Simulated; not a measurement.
MgO: geometry relaxation

- system: MgO (Fm-3m, 2 atoms in the cell)
- method: DFT r2SCAN, scalar-relativistic, plane waves, PAW, no spin polarisation

The structure derives from a Materials Project entry. It belongs to a series of runs on one base structure; here: structure listed in a database for this formula (Fm-3m, No. 225). Figures and captions count atoms from 1; the log counts them from 0 in places.

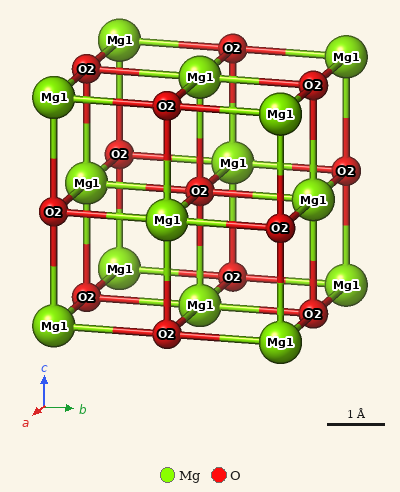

Figure 1. The input geometry (ball-and-stick view of the cell 4 times as large as that of the calculation, set on its symmetry axes, seen slightly off an axis; atoms are numbered from 1 in the order of the input).

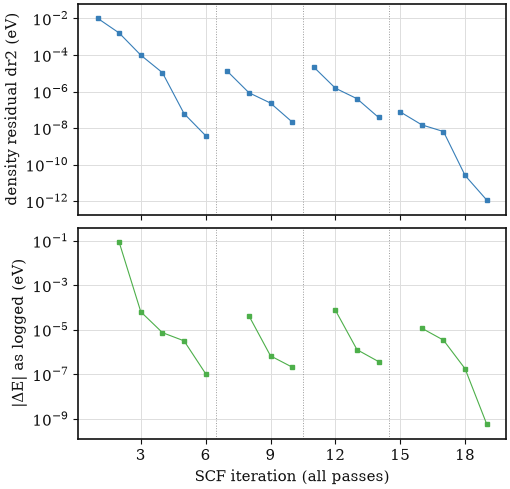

Figure 2. Convergence of the self-consistent field: density residual dr2 and size of the energy change against the SCF iteration. The dotted lines part the SCF passes of the relaxation: geometry steps, rejected trials and re-solves on a re-selected basis. The passes take 6, 4, 4 and 5 iterations.

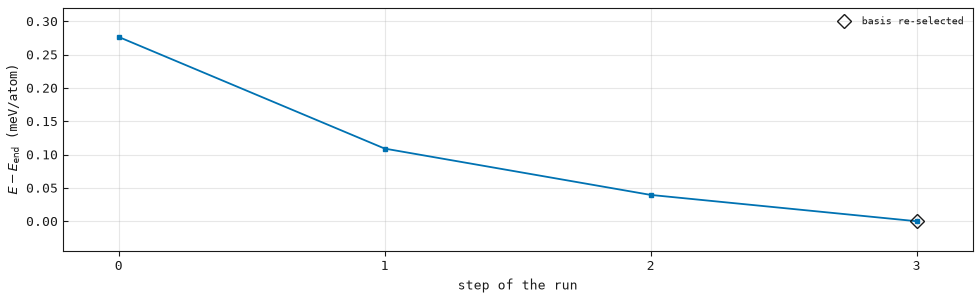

Figure 3. Progress of the relaxation, step by step (the first geometry is step 0 here and step 1 in the log). After 2 geometry steps the energy has fallen by 0.2 meV per atom. All forces vanish by symmetry, so only the cell relaxes. The pressure goes from 1.26 to 0.01 GPa. The atoms keep their places relative to the cell (all moves are under 0.005 Å). A last SCF at the same geometry on a re-selected plane-wave basis shifts the energy by next to nothing (0.0 meV per atom).

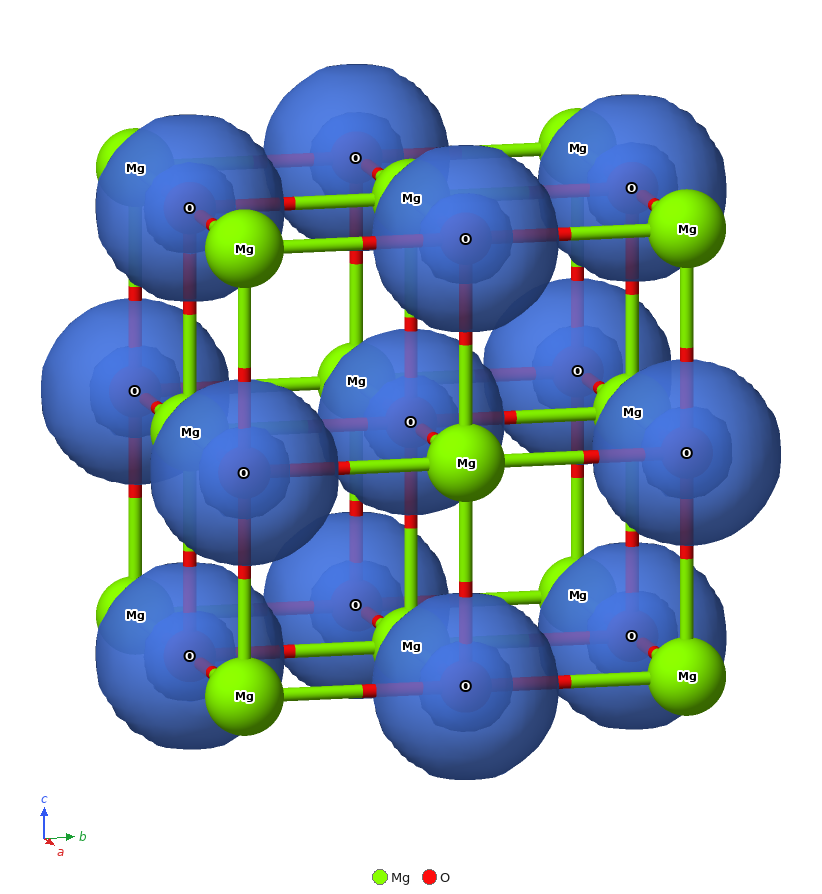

Figure 4. Isosurface of the electron localisation function at 0.75 (blue), seen slightly off an axis. Only the valence region is drawn (cores and ρ < 0.01 e/Å³ removed). Sticks mark near contacts. The outline is the cell set on symmetry axes. Values along some short contacts: Mg–O (2.10 Å): the ELF is about 0.35 at the midpoint, which marks two separate closed shells. The fields are those of the smooth PAW valence density.

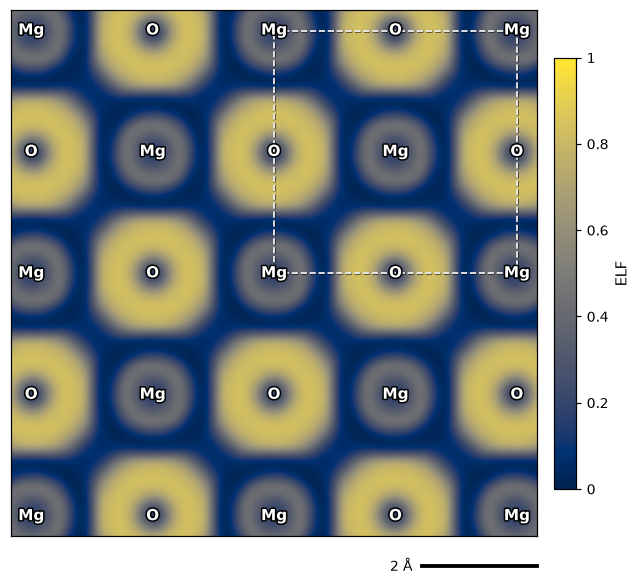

Figure 5. Electron localisation function on the (001) plane of the conventional cell. The section cuts through Mg and O sites. Mg–O (2.10 Å): the ELF is about 0.35 at the midpoint, as expected for ionic bonding with no shared pair.

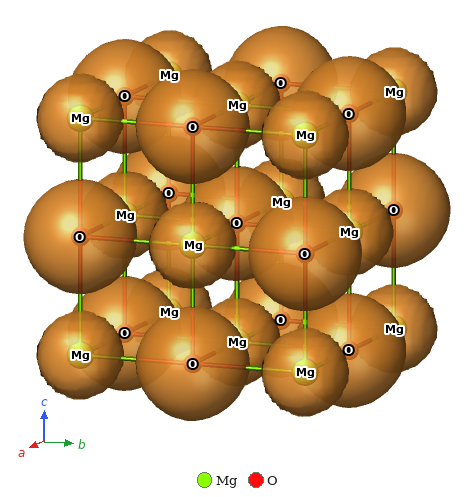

Figure 6. Isosurface of the valence electron density at 0.4 e/Å³ (orange), seen slightly off an axis. Sticks mark near contacts. The outline is the cell set on symmetry axes. At this value the density breaks into separate islands; it holds about 85 % of the electrons treated as valence (semicore included). It is pinched off along the Mg–O (2.10 Å) contacts. On the grid the lowest density along these lines, outside the cores, is 0.28 e/Å³ (Mg–O, 2.10 Å).

These pictures come from the run below.

## Input
```yaml
crystal:
  lattice:
    - [0.0, 2.0970013927, 2.0970013927]
    - [2.0970013927, 0.0, 2.0970013927]
    - [2.0970013927, 2.0970013927, 0.0]
  atoms:
    - { symbol: Mg, position: [0.0, 0.0, 0.0] }
    - { symbol: O, position: [0.5, 0.5, 0.5] }
basis:
  ecutwfc: 500
kpoints:
  mp_grid: { grid: [10, 10, 10] }
hamiltonian:
  xc: r2scan
scf:
  occupations: { method: gaussian, width: 0.02 }
output:
  forces: true
  stress: true
  eigenvalues: true
  write_density: true
  write_potential: true
  elf: true
  volumetric_format: npy
relax:
  adjacent_minimum: "off"
  f_tol: 0.01
  max_steps: 80
  cell: { stress_tol: 0.05 }
```

Launched with:
```bash
dft run input.yaml --threads 1 --pin off --max-ram 3072MiB --backend cpu --events-out ev --progress --plain --runs-dir out
```

## Log
```
Engine: dft, aarch64-unknown-linux-gnu
Pseudopotentials: kind: paw
Pseudopotential: Mg, paw, valence charge 10, recommended cutoff 500 eV (meta_gga), Mg.paw
Pseudopotential: O, paw, valence charge 6, recommended cutoff 500 eV (meta_gga), O.paw
Functional definition: r2SCAN
  parameter k0 = 0.174
  parameter k1 = 0.065
  parameter a1 = 4.9479
  exchange = r2scan_x(k0 = k0, k1 = k1, a1 = a1)
  correlation = r2scan_c
Crystal: 2 atoms, lattice volume = 18.443 Å³
Basis set: ecut = 500 eV, 459 PW (Γ), exchange–correlation on 96×96×96 points (64 copies of the dense FFT grid, shifted against one another)
Bands: 12, of which v1, the nominal top of the filled ones, is band 8 counted from 1 (7 counted from 0)
Symmetry: 48 space group operations
Space group: Fm-3m (ITA 225), of the structure as read, at distance tolerance 2.6e-5 Å
k-points: 47 of 1000
Non-local potential: Mg, projectors of the file, l = 0: 3, l = 1: 2, l = 2: 1
Non-local potential: O, projectors of the file, l = 0: 2, l = 1: 2, l = 2: 1
PAW form: soft (Blöchl's): semilocal exchange-correlation on the pseudo side does not see the compensation charge
PAW frozen core: Mg, regenerated for the run's functional (the file was generated under x = pbe(κ = 0.804, μ = 0.2195149727645171), c = pbe(β = 0.06672455060314922))
PAW frozen core: O, regenerated for the run's functional (the file was generated under x = pbe(κ = 0.804, μ = 0.2195149727645171), c = pbe(β = 0.06672455060314922))
PAW one-centre angular grid: Mg, 302 points (default); XC on 224 Gauss nodes
PAW one-centre angular grid: O, 302 points (default); XC on 160 Gauss nodes
Initial density: superposition of atomic densities (neutral atoms: chi_scale 0, normalization atom), corrected by the library's trained network
Initial wavefunctions: pseudopotential atomic-orbital guess
Functional: x = r2scan, c = r2scan; τ floored in thin density (d = 2e-4 eV/Å³)
SCF iter   1: F=—  HF=-2498.248669 eV  |F-HF|=—  |Δ(HF+E_count)|=         —  Δρ=9.87e-3  dr2=1.03e-2  dr2_τ=7.29e-2  ethr=1.77e-3  ⟨swp⟩=5.9  Hψ=3370  notcnv=0
preconditioner: auto → none  [insulator: Δε(μ)=5.676 eV  Ē_g=20.155 eV  σ=0.020 eV  W_gap=1.00  n_scr=8 (ndim 8)  ℏωp=24.5 eV  f_vac=0.000  D(μ)=0.00/eV (n_scr^D=0)  ε∞_Penn≈2.5]
SCF iter   2: F=—  HF=-2498.334404 eV  |F-HF|=—  |Δ(HF+E_count)|=   8.57e-2  Δρ=4.75e-3  dr2=1.60e-3  dr2_τ=2.45e-4  ethr=6.43e-5  ⟨swp⟩=3.0  Hψ=1657  notcnv=0
SCF iter   3: F=—  HF=-2498.334468 eV  |F-HF|=—  |Δ(HF+E_count)|=   6.47e-5  Δρ=9.79e-4  dr2=9.83e-5  dr2_τ=1.59e-5  ethr=9.98e-6  ⟨swp⟩=2.9  Hψ=940  notcnv=0
SCF iter   4: F=—  HF=-2498.334461 eV  |F-HF|=—  |Δ(HF+E_count)|=   7.50e-6  Δρ=2.97e-4  dr2=1.08e-5  dr2_τ=1.58e-6  ethr=6.14e-7  ⟨swp⟩=2.3  Hψ=697  notcnv=0
iter 5 did not close the SCF: its close was put off for the readings that it lacked (scf_convergence_deferred on its scf_iter line)
SCF iter   5: F=-2498.334458 eV  HF=-2498.334458 eV  |F-HF|=9.22e-8  |Δ(HF+E_count)|=   3.21e-6  Δρ=2.87e-5  dr2=6.22e-8  dr2_τ=2.07e-8  ethr=6.76e-8  ⟨swp⟩=2.0  Hψ=745  notcnv=0
SCF iter   6: F=-2498.334458 eV  HF=-2498.334458 eV  |F-HF|=9.09e-11  |Δ(HF+E_count)|=   1.07e-7  Δρ=9.90e-6  dr2=3.86e-9  dr2_τ=1.33e-9  ethr=3.89e-10  ⟨swp⟩=5.1  Hψ=2828  notcnv=0
SCF 1 converged in 6 iterations: F = -2498.334458 eV  dr2 = 3.86e-9
  greatest PAW one-centre occupation: 1.000 electrons in one spin orbital (limit 2), on the Mg atom at site 0 (counted from 0), in its partial waves of l = 0
relax step   1: F+E_penalty+E_count = -2498.33445766 eV  Δ(F+E_penalty+E_count) = +0.000e0 eV  max|allowed force component| = 1.190e-29 eV/Å  Δτ_max = 0.0000 Å  P = +1.264 GPa  Ω = 18.443 Å³  (6 SCF iters, dr2 threshold 1.00e-7 eV, accepted)
Crystal: 2 atoms, lattice volume = 18.502 Å³
Initial density: handed on by an earlier stage of this run
Initial wavefunctions: those handed on with the density
iter 1 solved again at ethr=8.89e-8 eV; its pass at ethr=3.10e-3 eV (dr2=1.42e-5 eV) is discarded
SCF iter   1: F=—  HF=-2498.334749 eV  |F-HF|=—  |Δ(HF+E_count)|=         —  Δρ=2.96e-4  dr2=1.30e-5  dr2_τ=6.44e-5  ethr=8.89e-8  ⟨swp⟩=2.6  Hψ=3981  notcnv=0
preconditioner: auto → none  [insulator: Δε(μ)=5.727 eV  Ē_g=20.008 eV  σ=0.020 eV  W_gap=1.00  n_scr=8 (ndim 8)  ℏωp=24.4 eV  f_vac=0.000  D(μ)=0.00/eV (n_scr^D=0)  ε∞_Penn≈2.5]
SCF iter   2: F=—  HF=-2498.334792 eV  |F-HF|=—  |Δ(HF+E_count)|=   4.31e-5  Δρ=1.01e-4  dr2=8.68e-7  dr2_τ=4.18e-7  ethr=8.12e-8  ⟨swp⟩=2.3  Hψ=808  notcnv=0
SCF iter   3: F=—  HF=-2498.334792 eV  |F-HF|=—  |Δ(HF+E_count)|=   6.78e-7  Δρ=4.56e-5  dr2=2.34e-7  dr2_τ=2.92e-8  ethr=1.25e-9  ⟨swp⟩=8.9  Hψ=3973  notcnv=0
SCF iter   4: F=-2498.334793 eV  HF=-2498.334793 eV  |F-HF|=1.37e-8  |Δ(HF+E_count)|=   2.12e-7  Δρ=1.36e-5  dr2=2.17e-8  dr2_τ=2.73e-9  ethr=1.25e-9  ⟨swp⟩=8.6  Hψ=3626  notcnv=0
SCF 2 converged in 4 iterations: F = -2498.334793 eV  dr2 = 2.17e-8
relax step   2: F+E_penalty+E_count = -2498.33479267 eV  Δ(F+E_penalty+E_count) = -3.350e-4 eV  max|allowed force component| = 5.801e-30 eV/Å  Δτ_max = 0.0000 Å  P = +0.720 GPa  Ω = 18.502 Å³  energy of the carried Pulay correction = -2.947e-5 eV  (4 SCF iters, dr2 threshold 2.00e-7 eV, accepted)
Crystal: 2 atoms, lattice volume = 18.580 Å³
iter 1 solved again at ethr=1.51e-7 eV; its pass at ethr=3.10e-3 eV (dr2=2.42e-5 eV) is discarded
SCF iter   1: F=—  HF=-2498.334854 eV  |F-HF|=—  |Δ(HF+E_count)|=         —  Δρ=3.87e-4  dr2=2.20e-5  dr2_τ=1.13e-4  ethr=1.51e-7  ⟨swp⟩=2.7  Hψ=3994  notcnv=0
preconditioner: auto → none  [insulator: Δε(μ)=5.684 eV  Ē_g=19.956 eV  σ=0.020 eV  W_gap=1.00  n_scr=8 (ndim 8)  ℏωp=24.4 eV  f_vac=0.000  D(μ)=0.00/eV (n_scr^D=0)  ε∞_Penn≈2.5]
SCF iter   2: F=—  HF=-2498.334931 eV  |F-HF|=—  |Δ(HF+E_count)|=   7.66e-5  Δρ=1.32e-4  dr2=1.53e-6  dr2_τ=7.08e-7  ethr=1.38e-7  ⟨swp⟩=2.3  Hψ=867  notcnv=0
SCF iter   3: F=—  HF=-2498.334932 eV  |F-HF|=—  |Δ(HF+E_count)|=   1.29e-6  Δρ=6.01e-5  dr2=4.07e-7  dr2_τ=5.47e-8  ethr=1.25e-9  ⟨swp⟩=8.9  Hψ=3953  notcnv=0
SCF iter   4: F=-2498.334932 eV  HF=-2498.334932 eV  |F-HF|=2.35e-8  |Δ(HF+E_count)|=   3.74e-7  Δρ=1.81e-5  dr2=3.82e-8  dr2_τ=4.92e-9  ethr=1.25e-9  ⟨swp⟩=8.7  Hψ=3655  notcnv=0
SCF 3 converged in 4 iterations: F = -2498.334932 eV  dr2 = 3.82e-8
relax step   3: F+E_penalty+E_count = -2498.33493235 eV  Δ(F+E_penalty+E_count) = -1.397e-4 eV  max|allowed force component| = 4.805e-29 eV/Å  Δτ_max = 0.0000 Å  P = +0.009 GPa  Ω = 18.580 Å³  energy of the carried Pulay correction = -6.870e-5 eV  (4 SCF iters, dr2 threshold 2.00e-7 eV, accepted)
Initial wavefunctions: pseudopotential atomic-orbital guess (no wavefunctions were taken with the density)
iter 1 solved again at ethr=4.10e-8 eV; its pass at ethr=3.10e-3 eV (dr2=6.56e-6 eV) is discarded
SCF iter   1: F=—  HF=-2498.334996 eV  |F-HF|=—  |Δ(HF+E_count)|=         —  Δρ=1.25e-4  dr2=7.72e-8  dr2_τ=3.37e-8  ethr=4.10e-8  ⟨swp⟩=3.3  Hψ=4857  notcnv=0
preconditioner: auto → none  [insulator: Δε(μ)=5.684 eV  Ē_g=19.961 eV  σ=0.020 eV  W_gap=1.00  n_scr=8 (ndim 8)  ℏωp=24.4 eV  f_vac=0.000  D(μ)=0.00/eV (n_scr^D=0)  ε∞_Penn≈2.5]
SCF iter   2: F=—  HF=-2498.335007 eV  |F-HF|=—  |Δ(HF+E_count)|=   1.18e-5  Δρ=6.20e-5  dr2=1.50e-8  dr2_τ=3.69e-7  ethr=4.83e-10  ⟨swp⟩=2.0  Hψ=893  notcnv=0
SCF iter   3: F=—  HF=-2498.335011 eV  |F-HF|=—  |Δ(HF+E_count)|=   3.45e-6  Δρ=1.52e-5  dr2=6.50e-9  dr2_τ=1.92e-8  ethr=9.38e-11  ⟨swp⟩=2.7  Hψ=923  notcnv=0
SCF iter   4: F=—  HF=-2498.335011 eV  |F-HF|=—  |Δ(HF+E_count)|=   1.79e-7  Δρ=8.79e-7  dr2=2.56e-11  dr2_τ=5.67e-11  ethr=4.06e-11  ⟨swp⟩=2.0  Hψ=751  notcnv=0
SCF iter   5: F=-2498.335011 eV  HF=-2498.335011 eV  |F-HF|=6.37e-12  |Δ(HF+E_count)|=  5.87e-10  Δρ=1.57e-7  dr2=1.16e-12  dr2_τ=6.15e-13  ethr=1.00e-12  ⟨swp⟩=5.6  Hψ=2098  notcnv=0
SCF 4 converged in 5 iterations: F = -2498.335011 eV  dr2 = 1.16e-12
relax step   4: F+E_penalty+E_count = -2498.33501092 eV  Δ(F+E_penalty+E_count) = -7.858e-5 eV  max|allowed force component| = 2.235e-29 eV/Å  Δτ_max = 0.0000 Å  P = +0.005 GPa  Ω = 18.580 Å³  stress off target by 5.24e-3 GPa  SCF on the basis re-selected at this cell (its energy is not comparable with the rows above)  (5 SCF iters)
basis re-selected at this cell: Δ(F+E_penalty+E_count) = -7.858e-5 eV, ΔP = -0.004 GPa vs the last step (what re-selecting the basis moved, of the pressure what is left beyond the Pulay correction that the steps carried, after the strain that the cell walked since its last selection, with what the two solves' SCF thresholds leave and, on support functions, any second-order correction that the steps lacked; it is no measure of the basis error at this ecutwfc). This SCF's stress stands 5.24e-3 GPa from its target on what of the cell is left free (relax.cell.stress_tol is 5.00e-2 GPa) and its largest allowed force component is 2.24e-29 eV/Å (relax.f_tol is 1.00e-2 eV/Å): within both
SCF converged after 5 iterations
Free energy (F): -2498.335011 eV
Harris-Foulkes:  -2498.335011 eV  (|F-HF|=6.37e-12)
Internal energy: -2498.335011 eV  (E = F + TS)
E sigma→0 (E₀):  -2498.335011 eV
Fermi energy:    10.627677 eV
--- Per-component energies (eV) ---
  E_band       = -311.240258
  E_kinetic    = 256.747089
  E_local      = -1601.562226  (includes V_loc(G=0)·N_el)
  E_nonlocal   = 142.538013
  E_hartree    = 554.992541
  E_xc         = -103.293578
  E_vxc        = -149.070431  (∫ρ·V_xc dr)
  E_paw        = -455.983916  (= ΣΔE_a)
  E_vpaw       = -79.515858  (= ΣTr[D̂ρ^β])
  E_aug_tail   = 0.001032  (compensation charges beyond the density's cutoff)
  E_vtau       = 9.637031  (kinetic-family band-sum trace: ∫τ·v_τ [+ j·A + Jᵃ·Aᵃ] dr)
  E_ewald      = -1291.715817
  E_core_change = -0.058149  (= ΣΔE_core)
  E_smearing   = -0.000000  (= −TS)
  E_closure    = 0.000000  (closes the sum)
  Σ components = -2498.335011   (vs F -2498.335011, Δ=0.00e0)
--- Forces (eV/Å), atoms counted from 1 ---
  atom   1  Mg     0.00000000    -0.00000000     0.00000000
  atom   2  O     -0.00000000     0.00000000    -0.00000000
  max |Σ_I F_I| component: 4.37e-29 eV/Å
--- Stress (GPa, compression-positive) ---
        0.005245      -0.000000      -0.000000
       -0.000000       0.005245      -0.000000
       -0.000000      -0.000000       0.005245
  P = ⅓ Tr σ = 0.0052 GPa (0.052 kbar)
--- Band table (eV; the first three rows and the last of 47) ---
  k-point 0: bands = ["-67.1178", "-32.1965", "-32.1965", "-32.1965", "-10.4455", "7.7854", "7.7854", "7.7854", "13.4698", "24.6420", "24.6420", "24.6420"]
  k-point 1: bands = ["-67.1170", "-32.2050", "-32.1973", "-32.1973", "-10.3367", "7.1578", "7.7153", "7.7153", "14.0825", "23.4055", "24.8970", "24.8970"]
  k-point 2: bands = ["-67.1149", "-32.2271", "-32.1993", "-32.1993", "-10.0390", "5.8401", "7.5376", "7.5376", "15.2942", "21.9051", "25.4311", "25.4311"]
  k-point 46: bands = ["-67.1068", "-32.2537", "-32.2402", "-32.2273", "-8.8753", "4.4399", "5.2471", "6.0417", "19.8268", "20.9109", "21.1251", "24.9970"]
--- Relaxed structure (3 steps of the walk, 3 accepted, 1 SCFs on fresh bases) ---
  F+E_penalty+E_count = -2498.33501092 eV   max|allowed force component| = 2.235e-29 eV/Å   (the final SCF, on the basis selected at the relaxed cell)
  cell:  # Å, volume = 18.5803 Å³
    - [-9.076131433595279e-35, 2.1022009534400445, 2.1022009534400445]
    - [2.1022009534400445, -1.0843588607505928e-33, 2.1022009534400445]
    - [2.1022009534400445, 2.1022009534400445, 4.0762976263164716e-34]
  atoms:
    - { symbol: Mg, position: [4.783442281856425e-37, -2.3917211409108106e-37, -1.1958605704691098e-36] }
    - { symbol: O, position: [0.5000000000000001, 0.5000000000000001, 0.5000000000000001] }
```

## Trajectory as extended XYZ (Å, eV, eV/Å), 4 frames, from step=1 to step=4
```
2
Lattice="0.0000 2.0970 2.0970 2.0970 0.0000 2.0970 2.0970 2.0970 0.0000" Properties=species:S:1:pos:R:3:forces:R:3 step=1 energy=-2498.33446 pressure_GPa=1.26
Mg    0.0000    0.0000    0.0000    0.0000   0.0000   0.0000
O     2.0970    2.0970    2.0970    0.0000   0.0000   0.0000
2
Lattice="0.0000 2.0992 2.0992 2.0992 0.0000 2.0992 2.0992 2.0992 0.0000" Properties=species:S:1:pos:R:3:forces:R:3 step=2 energy=-2498.33479 pressure_GPa=0.72
Mg    0.0000    0.0000    0.0000    0.0000   0.0000   0.0000
O     2.0992    2.0992    2.0992    0.0000   0.0000   0.0000
2
Lattice="0.0000 2.1022 2.1022 2.1022 0.0000 2.1022 2.1022 2.1022 0.0000" Properties=species:S:1:pos:R:3:forces:R:3 step=3 energy=-2498.33493 pressure_GPa=0.01
Mg    0.0000    0.0000    0.0000    0.0000   0.0000   0.0000
O     2.1022    2.1022    2.1022    0.0000   0.0000   0.0000
2
Lattice="0.0000 2.1022 2.1022 2.1022 0.0000 2.1022 2.1022 2.1022 0.0000" Properties=species:S:1:pos:R:3:forces:R:3 step=4 energy=-2498.33501 pressure_GPa=0.01
Mg    0.0000    0.0000    0.0000    0.0000   0.0000   0.0000
O     2.1022    2.1022    2.1022    0.0000   0.0000   0.0000
```

## Results in brief

| quantity | value |
| --- | --- |
| outcome | converged |
| space group (tolerance 0.01 Å) | Fm-3m (225) |
| electrons treated | 16 |
| free energy | −2498.3350 eV |
| Fermi energy | 10.628 eV |
| gap on the k-point mesh | 5.68 eV |
| pressure | 0.01 GPa |
| final volume | 18.58 Å³ |
| largest force (length of the vector) at the end | under 0.001 eV/Å |
| final cell | a = 2.973 Å, b = 2.973 Å, c = 2.973 Å, α = 60.00°, β = 60.00°, γ = 60.00° |
| hardware | 1 thread of Arm Neoverse N1, 24 GiB of memory available, shared host |
| wall time | 13 s |
| peak memory | 0.33 GiB |
